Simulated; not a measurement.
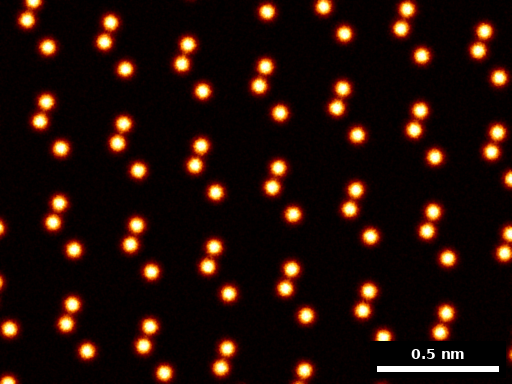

HAADF-like image of a crystal. The image is simulated as a sum over atoms of Z^1.8, blurred by a 0.50 Å probe (no channelling). Shot noise was added.

Measure the repeat of the pattern.

The pattern repeats on an oblique net of 3.3 × 4.2 Å with an angle of 113°.

Which plane group does this projection have?

p1: translations alone.

How many columns does the smallest repeating cell hold, and how many levels of brightness?

3 columns in the primitive cell of 13.0 Å², all of one brightness.

The crystal is Se (P3_221, No. 154) seen along [101]. Model: the end point of a relaxation with the program, DFT r2SCAN, scalar-relativistic, plane waves, PAW.

Run time: the r2SCAN cell relaxation behind this (3 atoms in its input) needed 2.1 min on one thread (processor not recorded). The program was a development build.
